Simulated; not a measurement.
# Band-structure calculation of WS2 (part 1 of 2)

The run: band-structure calculation of WS2 (P-3m1, 12 atoms in the cell). Method and program: DFT r2SCAN, scalar-relativistic, plane waves, PAW, no spin polarisation.

The structure derives from a Materials Project entry.

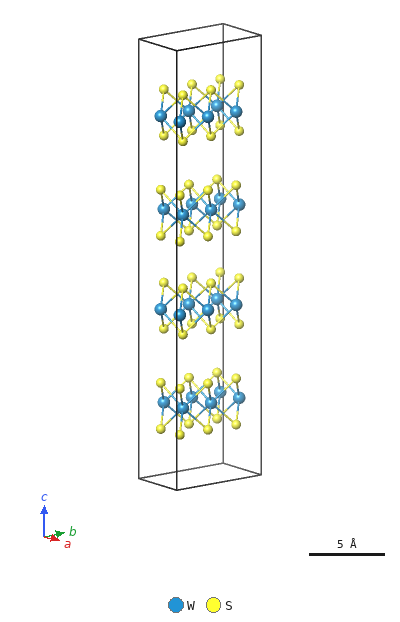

Figure 1. The structure as given in the input (ball-and-stick view of the 2 × 3 repeat of the cell, with the vacuum cut short, seen slightly off an axis). An atom can appear more than once, as a periodic image. Near neighbours in the periodic cell (some may lie outside the picture): W has 6 S at 2.41 Å; S has 3 W at 2.41 Å.

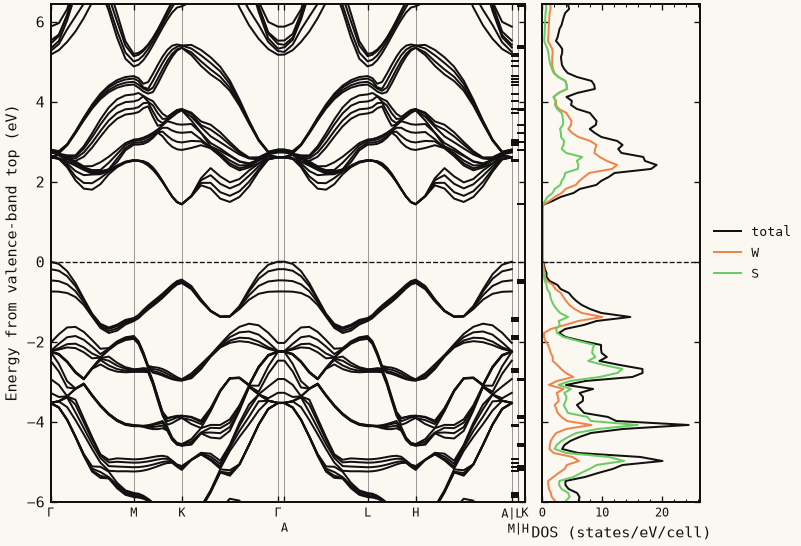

Figure 2. Band structure along Γ–M–K–Γ–A–L–H–A|L–M|H–K and density of states (projected on Löwdin-orthogonalised atomic shells), with energies from the valence-band top. There is a gap of 1.44 eV on this path, indirect, from Γ to K.

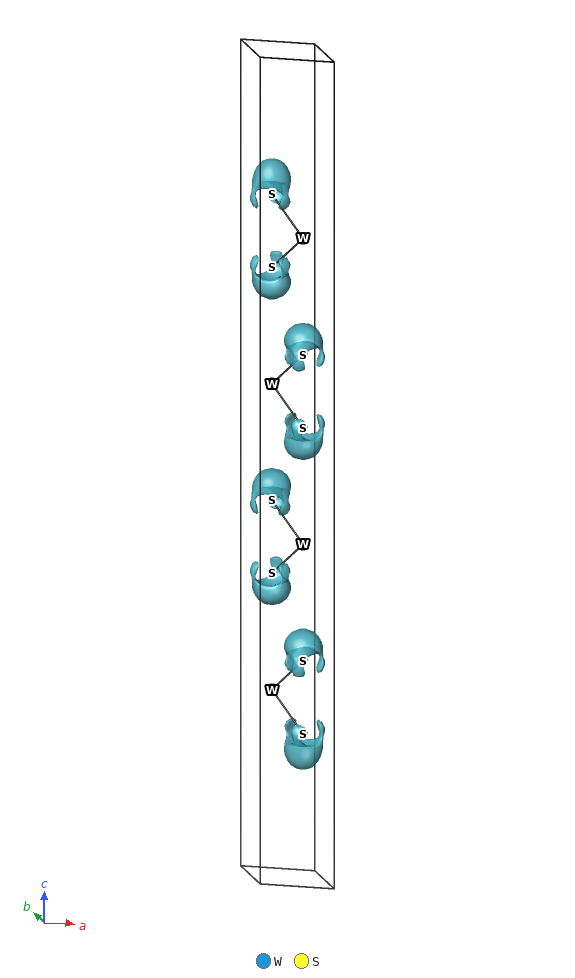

Figure 3. Isosurface of the ELF at 0.85 (cyan), seen slightly off an axis. Only the valence region is drawn (cores and ρ < 0.01 e/Å³ removed). Sticks mark near contacts. The outline is the cell set on symmetry axes. Profiles from the grid: W–S (2.41 Å): the ELF is about 0.50 at the midpoint. In a PAW calculation such maps are meaningful between the atoms, not at the nuclei.

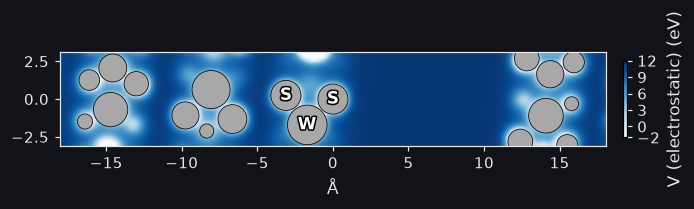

Figure 4. Electrostatic potential (local pseudopotential plus Hartree) felt by an electron on the (111) plane of the conventional cell. Grey discs, where drawn, cover atomic cores. Outside the cores the potential energy rises away from the atoms and is highest about 3.0 Å from the nearest atoms; outside the discs it spans about 13 eV, and its zero is arbitrary.

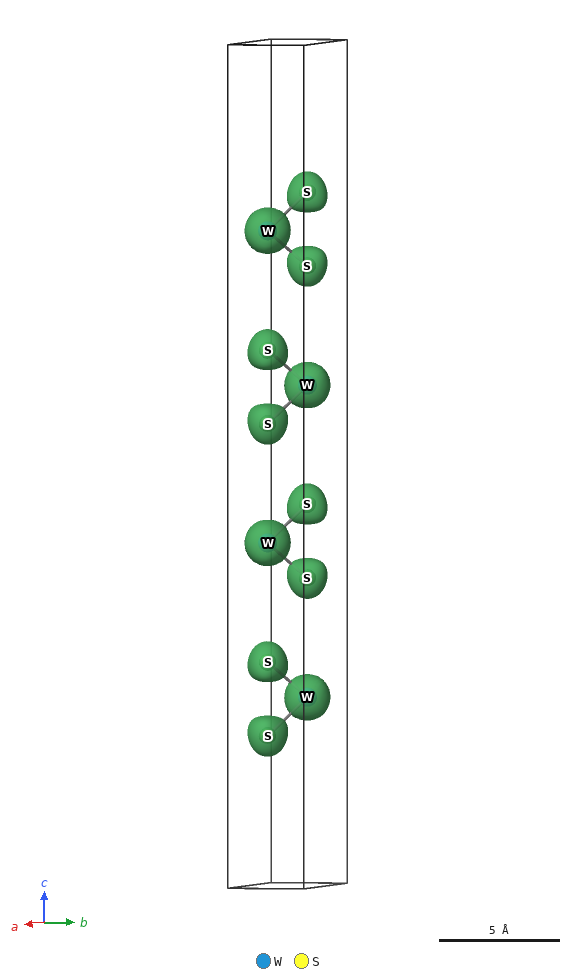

Figure 5. Isosurface of the valence electron density at 0.8 e/Å³ (green), seen at an oblique angle. Sticks mark near contacts. The outline is the cell set on symmetry axes. At this value the density breaks into separate islands; it holds about 55 % of the electrons treated as valence (semicore included). It is pinched off along the W–S (2.41 Å) contacts. On the grid the lowest density along these lines, outside the cores, is 0.63 e/Å³ (W–S, 2.41 Å).

The input and output of the run follow.

## Input
```yaml
crystal:
  lattice:
    - [3.1816534768, 0.0, 0.0]
    - [-1.5908267384, 2.755392737, 0.0]
    - [0.0, 0.0, 35.3122032571]
  atoms:
    - { symbol: W, position: [0.6666666667, 0.3333333333, 0.4075290785] }
    - { symbol: W, position: [0.6666666667, 0.3333333333, 0.7775079336] }
    - { symbol: W, position: [0.3333333333, 0.6666666667, 0.2224920664] }
    - { symbol: W, position: [0.3333333333, 0.6666666667, 0.5924709215] }
    - { symbol: S, position: [0.6666666667, 0.3333333333, 0.1783417818] }
    - { symbol: S, position: [0.6666666667, 0.3333333333, 0.5483087676] }
    - { symbol: S, position: [0.3333333333, 0.6666666667, 0.3633669307] }
    - { symbol: S, position: [0.3333333333, 0.6666666667, 0.7333416433] }
    - { symbol: S, position: [0.6666666667, 0.3333333333, 0.2666583567] }
    - { symbol: S, position: [0.6666666667, 0.3333333333, 0.6366330693] }
    - { symbol: S, position: [0.3333333333, 0.6666666667, 0.4516912324] }
    - { symbol: S, position: [0.3333333333, 0.6666666667, 0.8216582182] }
basis:
  ecutwfc: 500
kpoints:
  mp_grid: { grid: [12, 12, 1] }
  band_path:
    path:
      - [[0.0, 0.0, 0.0], [0.5, 0.0, 0.0], [0.33333333, 0.33333333, 0.0], [0.0, 0.0, 0.0], [0.0, 0.0, 0.5], [0.5, 0.0, 0.5], [0.33333333, 0.33333333, 0.5], [0.0, 0.0, 0.5]]
      - [[0.5, 0.0, 0.5], [0.5, 0.0, 0.0]]
      - [[0.33333333, 0.33333333, 0.5], [0.33333333, 0.33333333, 0.0]]
    npoints: 10
hamiltonian:
  xc: r2scan
scf:
  occupations: { method: gaussian, width: 0.02 }
  n_extra_bands: 30
output:
  forces: true
  stress: true
  eigenvalues: true
  populations: true
  dos: { projected: true, de: 0.02, nscf_kmesh: { grid: [18, 18, 2] } }
  bader: false
  write_density: true
  write_potential: true
  elf: true
  volumetric_format: npy
```

Launched with:
```bash
dft run input.yaml --threads 2 --pin off --max-ram 5120MiB --backend cpu --events-out ev --progress --plain --runs-dir out
```

## The program's output
```
scf.n_extra_bands = 30 over 52 filled bands (N_el = 104.0): the run solves 82 bands
Engine: dft, x86_64-unknown-linux-gnu
Pseudopotentials: kind: paw
Pseudopotential: W, paw, valence charge 14, recommended cutoff 500 eV (meta_gga), W.paw
Pseudopotential: S, paw, valence charge 6, recommended cutoff 500 eV (meta_gga), S.paw
Functional definition: r2SCAN
  parameter k0 = 0.174
  parameter k1 = 0.065
  parameter a1 = 4.9479
  exchange = r2scan_x(k0 = k0, k1 = k1, a1 = a1)
  correlation = r2scan_c
Crystal: 12 atoms, lattice volume = 309.572 Å³
Basis set: ecut = 500 eV, 7839 PW (Γ), exchange–correlation on 96×96×1080 points (64 copies of the dense FFT grid, shifted against one another)
Bands: 82, of which v1, the nominal top of the filled ones, is band 52 counted from 1 (51 counted from 0)
Symmetry: 12 space group operations
Space group: P-3m1 (ITA 164), of the structure as read, at distance tolerance 6.8e-5 Å
k-points: 19 of 144
Non-local potential: W, projectors of the file, l = 0: 3, l = 1: 2, l = 2: 2, l = 3: 1
Non-local potential: S, projectors of the file, l = 0: 2, l = 1: 2, l = 2: 2
PAW form: soft (Blöchl's): semilocal exchange-correlation on the pseudo side does not see the compensation charge
PAW frozen core: W, regenerated for the run's functional (the file was generated under x = pbe(κ = 0.804, μ = 0.2195149727645171), c = pbe(β = 0.06672455060314922))
PAW frozen core: S, regenerated for the run's functional (the file was generated under x = pbe(κ = 0.804, μ = 0.2195149727645171), c = pbe(β = 0.06672455060314922))
PAW one-centre angular grid: W, 590 points (default); XC on 160 Gauss nodes
PAW one-centre angular grid: S, 302 points (default); XC on 160 Gauss nodes
Initial density: superposition of atomic densities (neutral atoms: chi_scale 0, normalization atom), corrected by the library's trained network
Initial wavefunctions: pseudopotential atomic-orbital guess
Functional: x = r2scan, c = r2scan; τ floored in thin density (d = 2e-4 eV/Å³)
```

The r2SCAN single point behind this (12 atoms in its input) took 6.9 min on 2 threads of AMD EPYC (Zen 3), with a peak memory of 2.2 GiB. The host was shared, and the program was a development build.
